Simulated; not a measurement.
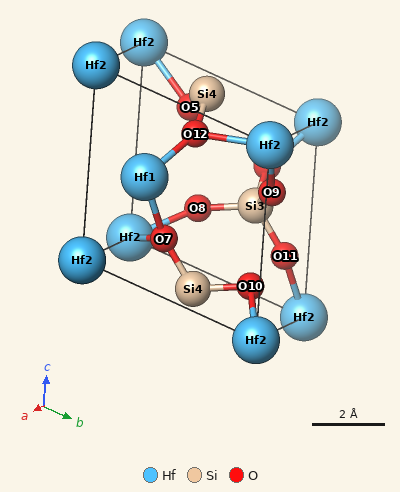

Figure 1. The starting structure (ball-and-stick view of the cell of the calculation, seen slightly off an axis; atoms are numbered from 1 in the order of the input).

Geometry relaxation, with input and output: HfSiO₄ (part 1 of 3)

System: HfSiO₄ (12 atoms in the cell).
Method: DFT PBEsol, scalar-relativistic, plane waves, PAW, no spin polarisation.

The structure derives from an entry of the Crystallography Open Database. It belongs to a series of runs on one base structure; here: relaxed again under DFT PBEsol, scalar-relativistic, plane waves, PAW. Figures and captions count atoms from 1; the log counts them from 0 in places.

## The program's output
```
Engine: dft, aarch64-unknown-linux-gnu
Pseudopotentials: kind: paw
Pseudopotential: Hf, paw, valence charge 26, recommended cutoff 420 eV (normal), Hf.paw
Pseudopotential: Si, paw, valence charge 4, recommended cutoff 420 eV (normal), Si.paw
Pseudopotential: O, paw, valence charge 6, recommended cutoff 420 eV (normal), O.paw
Functional definition: PBEsol
  exchange = pbesol_x
  correlation = pbesol_c
Crystal: 12 atoms, lattice volume = 132.807 Å³
Basis set: ecut = 420 eV, 2547 PW (Γ), exchange–correlation on 80×80×80 points (8 copies of the dense FFT grid, shifted against one another)
Bands: 66, of which v1, the nominal top of the filled ones, is band 54 counted from 1 (53 counted from 0)
Symmetry: 16 space group operations
Space group: I41/amd (ITA 141), of the structure as read, at distance tolerance 5.1e-5 Å
k-points: 30 of 216
Non-local potential: Hf, projectors of the file, l = 0: 3, l = 1: 2, l = 2: 2, l = 3: 3
Non-local potential: Si, projectors of the file, l = 0: 2, l = 1: 2, l = 2: 2
Non-local potential: O, projectors of the file, l = 0: 2, l = 1: 2, l = 2: 1
PAW form: soft (Blöchl's): semilocal exchange-correlation on the pseudo side does not see the compensation charge
PAW frozen core: Hf, regenerated for the run's functional, and the local potential with it (the file was generated under x = pbe(κ = 0.804, μ = 0.2195149727645171), c = pbe(β = 0.06672455060314922))
PAW frozen core: Si, regenerated for the run's functional, and the local potential with it (the file was generated under x = pbe(κ = 0.804, μ = 0.2195149727645171), c = pbe(β = 0.06672455060314922))
PAW frozen core: O, regenerated for the run's functional, and the local potential with it (the file was generated under x = pbe(κ = 0.804, μ = 0.2195149727645171), c = pbe(β = 0.06672455060314922))
PAW one-centre angular grid: Hf, 590 points (default); XC on 64 Gauss nodes
PAW one-centre angular grid: Si, 110 points (default); XC on 64 Gauss nodes
PAW one-centre angular grid: O, 110 points (default); XC on 64 Gauss nodes
Initial density: superposition of atomic densities (neutral atoms: chi_scale 0, normalization atom), corrected by the library's trained network
Initial wavefunctions: pseudopotential atomic-orbital guess
Functional: x = pbesol(κ = 0.804, μ = 0.12345679012345678), c = pbesol(β = 0.046)
SCF iter   1: F=—  HF=-36944.271967 eV  |F-HF|=—  |Δ(HF+E_count)|=         —  Δρ=1.68e-2  dr2=3.13e-1  ethr=1.77e-3  ⟨swp⟩=6.2  Hψ=7831  notcnv=0  defer=10
preconditioner: auto → Resta (q_TF=auto, 2.636 Å⁻¹)  ε∞=4.6  [insulator: Δε(μ)=4.977 eV  Ē_g=17.317 eV  σ=0.020 eV  W_gap=1.00  n_scr=42 (ndim 8)  ℏωp=32.9 eV  f_vac=0.051  D(μ)=0.00/eV (n_scr^D=0)  ε∞_Penn≈4.6]
SCF iter   2: F=—  HF=-36944.189413 eV  |F-HF|=—  |Δ(HF+E_count)|=   8.26e-2  Δρ=2.45e-3  dr2=3.02e-3  ethr=2.90e-4  ⟨swp⟩=2.1  Hψ=3293  notcnv=0  defer=120
SCF iter   3: F=—  HF=-36944.189654 eV  |F-HF|=—  |Δ(HF+E_count)|=   2.41e-4  Δρ=1.25e-3  dr2=1.15e-3  ethr=2.79e-6  ⟨swp⟩=2.0  Hψ=3358  notcnv=0  defer=120
SCF iter   4: F=—  HF=-36944.190124 eV  |F-HF|=—  |Δ(HF+E_count)|=   4.70e-4  Δρ=5.89e-4  dr2=2.95e-4  ethr=1.07e-6  ⟨swp⟩=2.0  Hψ=2820  notcnv=0  defer=120
SCF iter   5: F=—  HF=-36944.190001 eV  |F-HF|=—  |Δ(HF+E_count)|=   1.23e-4  Δρ=1.44e-4  dr2=2.12e-5  ethr=2.73e-7  ⟨swp⟩=2.0  Hψ=2760  notcnv=0  defer=120
SCF iter   6: F=—  HF=-36944.190051 eV  |F-HF|=—  |Δ(HF+E_count)|=   5.04e-5  Δρ=2.73e-5  dr2=1.11e-6  ethr=1.96e-8  ⟨swp⟩=2.1  Hψ=3308  notcnv=0  defer=120
SCF iter   7: F=-36944.190052 eV  HF=-36944.190052 eV  |F-HF|=1.67e-8  |Δ(HF+E_count)|=   5.15e-7  Δρ=4.53e-6  dr2=4.27e-8  ethr=9.26e-11  ⟨swp⟩=14.8  Hψ=16668  notcnv=0
SCF 1 converged in 7 iterations: F = -36944.190052 eV  dr2 = 4.27e-8
  greatest PAW one-centre occupation: 0.999 electrons in one spin orbital (limit 2), on the Hf atom at site 1 (counted from 0), in its partial waves of l = 3
relax step   1: F+E_penalty+E_count = -36944.19005165 eV  Δ(F+E_penalty+E_count) = +0.000e0 eV  max|allowed force component| = 1.161e-1 eV/Å  Δτ_max = 0.0000 Å  P = -5.864 GPa  Ω = 132.807 Å³  (7 SCF iters, dr2 threshold 1.00e-7 eV, accepted)
Crystal: 12 atoms, lattice volume = 128.865 Å³
Basis set: ecut = 420 eV, 2513 PW (Γ), exchange–correlation on 80×80×80 points (8 copies of the dense FFT grid, shifted against one another)
Initial density: handed on by an earlier stage of this run
Initial wavefunctions: those handed on with the density
iter 1 solved again at ethr=4.96e-5 eV; its pass at ethr=3.10e-3 eV (dr2=5.36e-2 eV) is discarded
SCF iter   1: F=—  HF=-36944.284772 eV  |F-HF|=—  |Δ(HF+E_count)|=         —  Δρ=4.77e-3  dr2=5.45e-2  ethr=4.96e-5  ⟨swp⟩=3.1  Hψ=8374  notcnv=0
preconditioner: auto → Resta (q_TF=auto, 2.649 Å⁻¹)  ε∞=4.6  [insulator: Δε(μ)=5.340 eV  Ē_g=17.592 eV  σ=0.020 eV  W_gap=1.00  n_scr=42 (ndim 8)  ℏωp=33.4 eV  f_vac=0.034  D(μ)=0.00/eV (n_scr^D=0)  ε∞_Penn≈4.6]
SCF iter   2: F=—  HF=-36944.270675 eV  |F-HF|=—  |Δ(HF+E_count)|=   1.41e-2  Δρ=2.17e-3  dr2=1.30e-2  ethr=4.96e-5  ⟨swp⟩=3.1  Hψ=3151  notcnv=0
SCF iter   3: F=—  HF=-36944.266524 eV  |F-HF|=—  |Δ(HF+E_count)|=   4.15e-3  Δρ=8.11e-4  dr2=1.21e-3  ethr=1.21e-5  ⟨swp⟩=2.8  Hψ=3543  notcnv=0
SCF iter   4: F=—  HF=-36944.265860 eV  |F-HF|=—  |Δ(HF+E_count)|=   6.63e-4  Δρ=4.07e-4  dr2=2.77e-4  ethr=1.12e-6  ⟨swp⟩=2.1  Hψ=3574  notcnv=0
SCF iter   5: F=—  HF=-36944.265946 eV  |F-HF|=—  |Δ(HF+E_count)|=   8.59e-5  Δρ=2.82e-4  dr2=7.91e-5  ethr=2.57e-7  ⟨swp⟩=2.0  Hψ=3324  notcnv=0
SCF iter   6: F=—  HF=-36944.265916 eV  |F-HF|=—  |Δ(HF+E_count)|=   3.04e-5  Δρ=4.91e-5  dr2=2.14e-6  ethr=7.32e-8  ⟨swp⟩=2.0  Hψ=3593  notcnv=0
SCF iter   7: F=-36944.265919 eV  HF=-36944.265919 eV  |F-HF|=2.26e-7  |Δ(HF+E_count)|=   2.81e-6  Δρ=1.67e-5  dr2=3.44e-7  ethr=1.11e-9  ⟨swp⟩=11.4  Hψ=17105  notcnv=0
SCF 2 converged in 7 iterations: F = -36944.265919 eV  dr2 = 3.44e-7
relax step   2: F+E_penalty+E_count = -36944.26591874 eV  Δ(F+E_penalty+E_count) = -7.587e-2 eV  max|allowed force component| = 2.475e-1 eV/Å  Δτ_max = 0.0133 Å  P = +0.604 GPa  Ω = 128.865 Å³  energy of the carried Pulay correction = +1.950e-2 eV  (7 SCF iters, dr2 threshold 1.20e-6 eV, accepted)
Crystal: 12 atoms, lattice volume = 129.479 Å³
Basis set: ecut = 420 eV, 2529 PW (Γ), exchange–correlation on 80×80×80 points (8 copies of the dense FFT grid, shifted against one another)
iter 1 solved again at ethr=2.86e-6 eV; its pass at ethr=3.10e-3 eV (dr2=3.09e-3 eV) is discarded
SCF iter   1: F=—  HF=-36944.274277 eV  |F-HF|=—  |Δ(HF+E_count)|=         —  Δρ=1.11e-3  dr2=2.83e-3  ethr=2.86e-6  ⟨swp⟩=3.0  Hψ=8264  notcnv=0
preconditioner: auto → Resta (q_TF=auto, 2.647 Å⁻¹)  ε∞=4.6  [insulator: Δε(μ)=5.404 eV  Ē_g=17.541 eV  σ=0.020 eV  W_gap=1.00  n_scr=42 (ndim 8)  ℏωp=33.3 eV  f_vac=0.042  D(μ)=0.00/eV (n_scr^D=0)  ε∞_Penn≈4.6]
SCF iter   2: F=—  HF=-36944.273602 eV  |F-HF|=—  |Δ(HF+E_count)|=   6.75e-4  Δρ=5.41e-4  dr2=5.83e-4  ethr=2.62e-6  ⟨swp⟩=2.7  Hψ=3125  notcnv=0
SCF iter   3: F=—  HF=-36944.273470 eV  |F-HF|=—  |Δ(HF+E_count)|=   1.32e-4  Δρ=1.85e-4  dr2=4.90e-5  ethr=5.40e-7  ⟨swp⟩=2.1  Hψ=3138  notcnv=0
SCF iter   4: F=—  HF=-36944.273426 eV  |F-HF|=—  |Δ(HF+E_count)|=   4.41e-5  Δρ=7.39e-5  dr2=7.32e-6  ethr=4.54e-8  ⟨swp⟩=2.0  Hψ=3521  notcnv=0
SCF iter   5: F=-36944.273427 eV  HF=-36944.273427 eV  |F-HF|=2.23e-8  |Δ(HF+E_count)|=   1.36e-6  Δρ=1.34e-5  dr2=2.49e-7  ethr=1.11e-9  ⟨swp⟩=12.7  Hψ=18155  notcnv=0
SCF 3 converged in 5 iterations: F = -36944.273427 eV  dr2 = 2.49e-7
relax step   3: F+E_penalty+E_count = -36944.27342708 eV  Δ(F+E_penalty+E_count) = -7.508e-3 eV  max|allowed force component| = 3.300e-2 eV/Å  Δτ_max = 0.0062 Å  P = -0.273 GPa  Ω = 129.479 Å³  energy of the carried Pulay correction = +1.642e-2 eV  (5 SCF iters, dr2 threshold 1.20e-6 eV, accepted)
Crystal: 12 atoms, lattice volume = 129.378 Å³
iter 1 solved again at ethr=4.66e-8 eV; its pass at ethr=3.10e-3 eV (dr2=5.03e-5 eV) is discarded
SCF iter   1: F=—  HF=-36944.274159 eV  |F-HF|=—  |Δ(HF+E_count)|=         —  Δρ=2.24e-4  dr2=4.48e-5  ethr=4.66e-8  ⟨swp⟩=2.1  Hψ=7637  notcnv=0
preconditioner: auto → Resta (q_TF=auto, 2.647 Å⁻¹)  ε∞=4.6  [insulator: Δε(μ)=5.383 eV  Ē_g=17.550 eV  σ=0.020 eV  W_gap=1.00  n_scr=42 (ndim 8)  ℏωp=33.3 eV  f_vac=0.041  D(μ)=0.00/eV (n_scr^D=0)  ε∞_Penn≈4.6]
SCF iter   2: F=—  HF=-36944.274168 eV  |F-HF|=—  |Δ(HF+E_count)|=   9.15e-6  Δρ=8.55e-5  dr2=7.32e-6  ethr=4.15e-8  ⟨swp⟩=2.0  Hψ=3299  notcnv=0
SCF iter   3: F=—  HF=-36944.274166 eV  |F-HF|=—  |Δ(HF+E_count)|=   2.28e-6  Δρ=3.58e-5  dr2=1.62e-6  ethr=6.78e-9  ⟨swp⟩=2.9  Hψ=3611  notcnv=0
SCF iter   4: F=-36944.274165 eV  HF=-36944.274165 eV  |F-HF|=1.12e-7  |Δ(HF+E_count)|=   4.56e-7  Δρ=7.18e-6  dr2=9.66e-8  ethr=2.41e-10  ⟨swp⟩=7.5  Hψ=14144  notcnv=0
SCF 4 converged in 4 iterations: F = -36944.274165 eV  dr2 = 9.66e-8
relax step   4: F+E_penalty+E_count = -36944.27416495 eV  Δ(F+E_penalty+E_count) = -7.379e-4 eV  max|allowed force component| = 8.031e-3 eV/Å  Δτ_max = 0.0007 Å  P = -0.040 GPa  Ω = 129.378 Å³  energy of the carried Pulay correction = +1.693e-2 eV  (4 SCF iters, dr2 threshold 2.60e-7 eV, accepted)
Crystal: 12 atoms, lattice volume = 129.362 Å³
iter 1 solved again at ethr=3.94e-9 eV; its pass at ethr=3.10e-3 eV (dr2=4.25e-6 eV) is discarded
SCF iter   1: F=—  HF=-36944.274247 eV  |F-HF|=—  |Δ(HF+E_count)|=         —  Δρ=7.14e-5  dr2=4.46e-6  ethr=3.94e-9  ⟨swp⟩=2.2  Hψ=6870  notcnv=0
preconditioner: auto → Resta (q_TF=auto, 2.647 Å⁻¹)  ε∞=4.6  [insulator: Δε(μ)=5.382 eV  Ē_g=17.550 eV  σ=0.020 eV  W_gap=1.00  n_scr=42 (ndim 8)  ℏωp=33.3 eV  f_vac=0.041  D(μ)=0.00/eV (n_scr^D=0)  ε∞_Penn≈4.6]
SCF iter   2: F=—  HF=-36944.274269 eV  |F-HF|=—  |Δ(HF+E_count)|=   2.17e-5  Δρ=4.04e-5  dr2=1.44e-6  ethr=3.94e-9  ⟨swp⟩=2.0  Hψ=3427  notcnv=0
SCF iter   3: F=—  HF=-36944.274269 eV  |F-HF|=—  |Δ(HF+E_count)|=   1.70e-7  Δρ=1.10e-5  dr2=1.16e-7  ethr=1.33e-9  ⟨swp⟩=2.0  Hψ=3039  notcnv=0
SCF iter   4: F=-36944.274269 eV  HF=-36944.274269 eV  |F-HF|=2.01e-9  |Δ(HF+E_count)|=   8.47e-8  Δρ=2.95e-6  dr2=6.79e-9  ethr=2.40e-11  ⟨swp⟩=9.4  Hψ=13168  notcnv=0
SCF 5 converged in 4 iterations: F = -36944.274269 eV  dr2 = 6.79e-9
relax step   5: F+E_penalty+E_count = -36944.27426866 eV  Δ(F+E_penalty+E_count) = -1.037e-4 eV  max|allowed force component| = 3.767e-3 eV/Å  Δτ_max = 0.0006 Å  P = -0.019 GPa  Ω = 129.362 Å³  energy of the carried Pulay correction = +1.701e-2 eV  (4 SCF iters, dr2 threshold 2.59e-8 eV, accepted)
Crystal: 12 atoms, lattice volume = 129.359 Å³
iter 1 solved again at ethr=6.75e-10 eV; its pass at ethr=3.10e-3 eV (dr2=7.29e-7 eV) is discarded
SCF iter   1: F=—  HF=-36944.274266 eV  |F-HF|=—  |Δ(HF+E_count)|=         —  Δρ=2.75e-5  dr2=1.09e-6  ethr=6.75e-10  ⟨swp⟩=2.8  Hψ=7463  notcnv=0
preconditioner: auto → Resta (q_TF=auto, 2.647 Å⁻¹)  ε∞=4.6  [insulator: Δε(μ)=5.383 eV  Ē_g=17.551 eV  σ=0.020 eV  W_gap=1.00  n_scr=42 (ndim 8)  ℏωp=33.3 eV  f_vac=0.041  D(μ)=0.00/eV (n_scr^D=0)  ε∞_Penn≈4.6]
SCF iter   2: F=—  HF=-36944.274289 eV  |F-HF|=—  |Δ(HF+E_count)|=   2.21e-5  Δρ=1.25e-5  dr2=2.11e-7  ethr=6.75e-10  ⟨swp⟩=2.0  Hψ=2700  notcnv=0
SCF iter   3: F=—  HF=-36944.274288 eV  |F-HF|=—  |Δ(HF+E_count)|=   6.17e-8  Δρ=4.98e-6  dr2=2.86e-8  ethr=1.96e-10  ⟨swp⟩=2.0  Hψ=3119  notcnv=0
SCF iter   4: F=-36944.274288 eV  HF=-36944.274288 eV  |F-HF|=1.50e-9  |Δ(HF+E_count)|=   1.20e-8  Δρ=1.40e-6  dr2=3.24e-9  ethr=7.13e-12  ⟨swp⟩=8.0  Hψ=11825  notcnv=0
SCF 6 converged in 4 iterations: F = -36944.274288 eV  dr2 = 3.24e-9
relax step   6: F+E_penalty+E_count = -36944.27428843 eV  Δ(F+E_penalty+E_count) = -1.977e-5 eV  max|allowed force component| = 4.486e-4 eV/Å  Δτ_max = 0.0001 Å  P = -0.003 GPa  Ω = 129.359 Å³  energy of the carried Pulay correction = +1.703e-2 eV  (4 SCF iters, dr2 threshold 7.70e-9 eV, accepted)
Initial wavefunctions: pseudopotential atomic-orbital guess (no wavefunctions were taken with the density)
iter 1 solved again at ethr=3.46e-7 eV; its pass at ethr=3.10e-3 eV (dr2=3.73e-4 eV) is discarded
SCF iter   1: F=—  HF=-36944.259612 eV  |F-HF|=—  |Δ(HF+E_count)|=         —  Δρ=2.34e-4  dr2=1.00e-5  ethr=3.46e-7  ⟨swp⟩=3.2  Hψ=13660  notcnv=0
preconditioner: auto → Resta (q_TF=auto, 2.647 Å⁻¹)  ε∞=4.6  [insulator: Δε(μ)=5.382 eV  Ē_g=17.551 eV  σ=0.020 eV  W_gap=1.00  n_scr=42 (ndim 8)  ℏωp=33.3 eV  f_vac=0.041  D(μ)=0.00/eV (n_scr^D=0)  ε∞_Penn≈4.6]
SCF iter   2: F=—  HF=-36944.259641 eV  |F-HF|=—  |Δ(HF+E_count)|=   2.91e-5  Δρ=1.14e-4  dr2=3.09e-6  ethr=9.27e-9  ⟨swp⟩=2.0  Hψ=3325  notcnv=0
SCF iter   3: F=—  HF=-36944.259642 eV  |F-HF|=—  |Δ(HF+E_count)|=   8.34e-7  Δρ=4.87e-5  dr2=3.93e-7  ethr=2.86e-9  ⟨swp⟩=2.7  Hψ=3556  notcnv=0
SCF iter   4: F=—  HF=-36944.259642 eV  |F-HF|=—  |Δ(HF+E_count)|=   6.05e-7  Δρ=4.78e-6  dr2=1.35e-8  ethr=3.64e-10  ⟨swp⟩=2.0  Hψ=3144  notcnv=0
SCF iter   5: F=—  HF=-36944.259642 eV  |F-HF|=—  |Δ(HF+E_count)|=   1.70e-8  Δρ=1.42e-6  dr2=1.53e-9  ethr=1.25e-11  ⟨swp⟩=2.0  Hψ=3600  notcnv=0
SCF iter   6: F=-36944.259642 eV  HF=-36944.259642 eV  |F-HF|=1.46e-11  |Δ(HF+E_count)|=   1.30e-9  Δρ=1.99e-7  dr2=5.46e-11  ethr=1.00e-12  ⟨swp⟩=4.5  Hψ=10698  notcnv=0
SCF 7 converged in 6 iterations: F = -36944.259642 eV  dr2 = 5.46e-11
```

The PBEsol cell relaxation behind this (12 atoms in its input) took 93 s of wall time on 2 threads of Arm Neoverse V1, with a peak memory of 0.58 GiB. The command was `dft run input.yaml --threads 2 --pin off --max-ram 5120MiB --backend cpu --events-out ev --progress --plain --runs-dir out`. The host was shared, and the program was a development build.
